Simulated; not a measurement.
# ZnCdSe2: 6 runs along one coordinate

System: ZnCdSe2 (P-4m2, 4 atoms in the cell).
Method: Kohn-Sham DFT of a periodic cell, LDA, built-in PAW, no spin polarisation.

The 6 runs differ only in the geometry, by an even scaling of the cell at fixed fractional positions. The structure derives from a Materials Project entry.

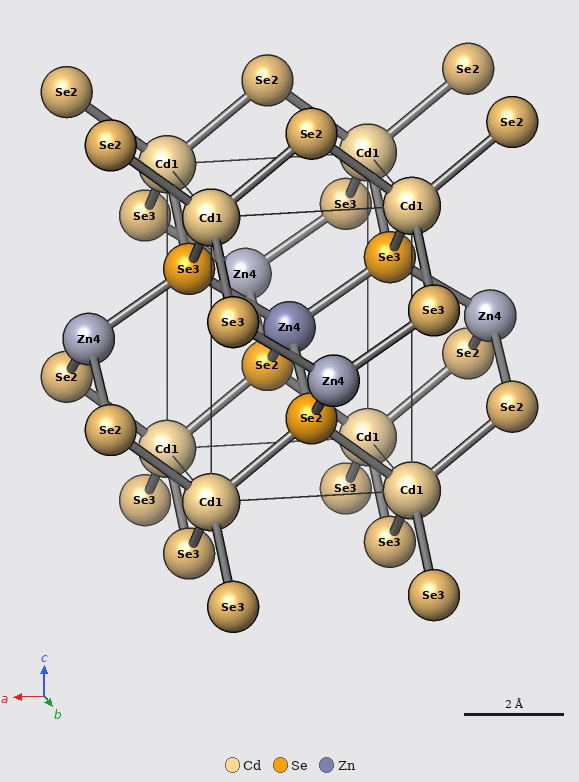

Figure 1. The structure of run 4 (ball-and-stick view of the cell of the calculation, seen at an oblique angle; neighbours outside the cell are drawn fainter; atoms are numbered from 1 in the order of the input).

**Input of run 4**
```yaml
crystal:
  lattice:
    - [4.1779394999, 0.0, 0.0]
    - [0.0, 4.1779394999, 0.0]
    - [0.0, 0.0, 6.001456721]
  atoms:
    - { symbol: Cd, position: [0.0, 0.0, 0.0] }
    - { symbol: Se, position: [0.5, 0.0, 0.27392259] }
    - { symbol: Se, position: [0.0, 0.5, 0.72607741] }
    - { symbol: Zn, position: [0.5, 0.5, 0.5] }
hamiltonian:
  xc: lda
  pseudopotentials: { kind: paw }
kpoints:
  mp_grid: { grid: [7, 7, 5] }
scf:
  occupations: { method: fermi_dirac, width: 0.05 }
output:
  forces: true
  stress: true
  eigenvalues: true
```

Command:
```bash
dft run input.yaml --threads 2 --pin off --max-ram 5632MiB --backend cpu --events-out ev --progress --plain --runs-dir out
```

Run 3 differs from it as follows:
```diff
-    - [4.1779394999, 0.0, 0.0]
-    - [0.0, 4.1779394999, 0.0]
-    - [0.0, 0.0, 6.001456721]
+    - [4.15045226, 0.0, 0.0]
+    - [0.0, 4.15045226, 0.0]
+    - [0.0, 0.0, 5.96197231]
```

**Results, with one run withheld**

| run | volume per atom (Å³) | free energy per atom, from the lowest run given (meV) | pressure (GPa) | gap on the mesh (eV) |
| --- | --- | --- | --- | --- |
| 1 | 24.649 | 0.00 | −1.12 | 0.63 |
| 2 | 25.162 | 5.50 | −2.28 | 0.58 |
| 3 | 25.676 | ? | ? | ? |
| 4 | 26.189 | 26.60 | −4.23 | 0.46 |
| 5 | 26.703 | 41.47 | −5.03 | 0.41 |
| 6 | 27.216 | 58.77 | −5.75 | 0.36 |

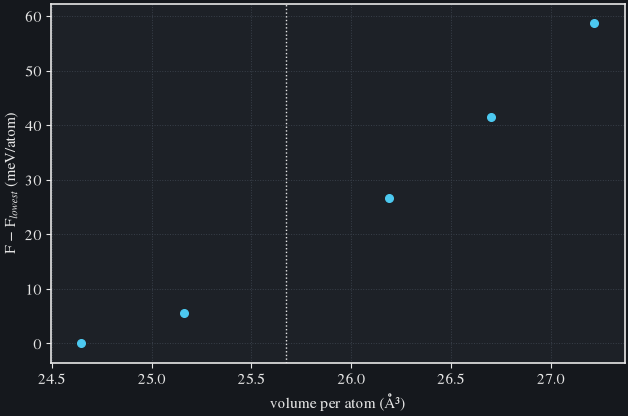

Figure 2. Free energy per atom of the runs given; the dotted line marks run 3.

Fit the runs given and predict run 3.

A cubic polynomial in V^(−2/3) (the Birch–Murnaghan form), fitted to the 5 runs given, misses them by under 0.01 meV per atom. With x = V^(−2/3) − 0.11408 Å⁻², it reads F = 20.671 − 8128.5 x + 7.3158e+05 x² + 1.7491e+06 x³ (meV per atom). At run 3 it gives 14.51 meV per atom, and the run itself gives 14.49. The slope of the fit gives a pressure −dF/dV of −3.31 GPa there, and the run prints −3.31 GPa. The fit has no minimum inside this range. The gap on the mesh goes, without turning, from 0.63 eV in run 1 to 0.36 eV in run 6; run 3 has 0.52 eV. These are gaps of this functional on this mesh, which can miss the band edges; they aren't the measured gap.

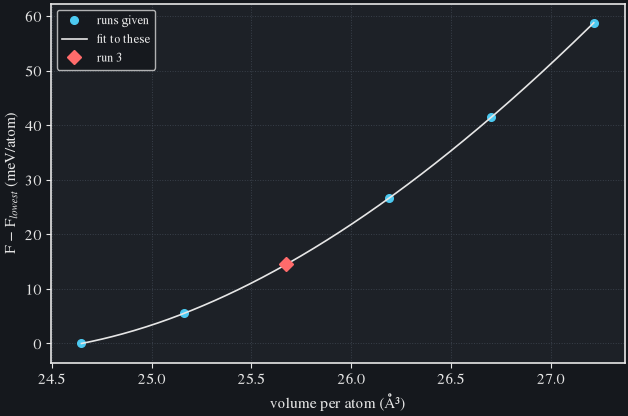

Figure 3. The fit and the withheld run.

**Output, shortened to warnings, some set-up lines, iterations and results (run 3)**
```
Basis set: ecut = 420 eV, 1971 PW (Γ)
Symmetry: 8 space group operations
k-points: 30 of 245 (time reversal used)
Initial density: superposition of atomic densities (neutral atoms: chi_scale 0, normalization atom), corrected by the library's trained network
[...]
SCF iter   1: F=—  HF=-22132.980166 eV  |F-HF|=—  |Δ(HF+E_count)|=         —  Δρ=6.33e-3  dr2=3.03e-2  ethr=1.77e-3  ⟨swp⟩=6.7  Hψ=4466  notcnv=0
SCF iter   2: F=—  HF=-22132.972357 eV  |F-HF|=—  |Δ(HF+E_count)|=   7.81e-3  Δρ=2.75e-3  dr2=6.50e-3  ethr=4.74e-5  ⟨swp⟩=2.0  Hψ=2033  notcnv=0  defer=61
SCF iter   3: F=—  HF=-22132.971119 eV  |F-HF|=—  |Δ(HF+E_count)|=   1.24e-3  Δρ=1.25e-3  dr2=1.09e-3  ethr=1.02e-5  ⟨swp⟩=2.0  Hψ=1410  notcnv=0  defer=33
SCF iter   4: F=—  HF=-22132.971001 eV  |F-HF|=—  |Δ(HF+E_count)|=   1.19e-4  Δρ=5.56e-4  dr2=2.22e-4  ethr=1.70e-6  ⟨swp⟩=2.0  Hψ=1433  notcnv=0  defer=33
SCF iter   5: F=—  HF=-22132.970907 eV  |F-HF|=—  |Δ(HF+E_count)|=   9.40e-5  Δρ=1.56e-4  dr2=2.80e-5  ethr=3.47e-7  ⟨swp⟩=2.0  Hψ=1436  notcnv=0  defer=33
SCF iter   6: F=—  HF=-22132.970917 eV  |F-HF|=—  |Δ(HF+E_count)|=   1.04e-5  Δρ=2.98e-5  dr2=1.26e-6  ethr=4.38e-8  ⟨swp⟩=2.0  Hψ=1210  notcnv=0  defer=33
SCF iter   7: F=-22132.970918 eV  HF=-22132.970918 eV  |F-HF|=1.11e-8  |Δ(HF+E_count)|=   5.67e-7  Δρ=5.56e-6  dr2=3.49e-8  ethr=1.56e-10  ⟨swp⟩=5.6  Hψ=4847  notcnv=0
SCF 1 converged in 7 iterations: F = -22132.970918 eV  dr2 = 3.49e-8
SCF converged after 7 iterations
Free energy (F): -22132.970918 eV
Harris-Foulkes:  -22132.970918 eV  (|F-HF|=1.11e-8)
Internal energy: -22132.970862 eV  (E = F + TS)
E sigma→0 (E₀):  -22132.970890 eV
Entropy (-TS):   -0.000056 eV (-0.014 meV/atom)
Fermi energy:    7.044915 eV
--- Per-component energies (eV) ---
  E_band       = -1303.980590
  E_kinetic    = 874.322426
  E_local      = -10819.001461  (includes V_loc(G=0)·N_el)
  E_nonlocal   = -520.165477
  E_hartree    = 5072.761311
  E_xc         = -517.289220
  E_vxc        = -470.748550  (∫ρ·V_xc dr)
  E_paw        = -9358.453943  (= ΣΔE_a)
  E_vpaw       = -513.910045  (= ΣTr[D̂ρ^β])
  E_aug_tail   = -0.001531  (compensation charges beyond the density's cutoff)
  E_ewald      = -6871.901401
  E_core_change = 6.758435  (= ΣΔE_core)
  E_smearing   = -0.000056  (= −TS)
  E_closure    = 0.000000  (closes the sum)
  Σ components = -22132.970918   (vs F -22132.970918, Δ=0.00e0)
--- Forces (eV/Å), atoms counted from 1 ---
  atom   1  Cd     0.00000000     0.00000000     0.00000000
  atom   2  Se    -0.00000000     0.00000000    -0.06567342
  atom   3  Se    -0.00000000     0.00000000     0.06567342
  atom   4  Zn     0.00000000     0.00000000     0.00000000
  max |Σ_I F_I| component: 4.68e-17 eV/Å
--- Stress (GPa, compression-positive) ---
       -3.265339       0.000000      -0.000000
        0.000000      -3.265339       0.000000
       -0.000000       0.000000      -3.405989
  P = ⅓ Tr σ = -3.3122 GPa (-33.122 kbar)
```
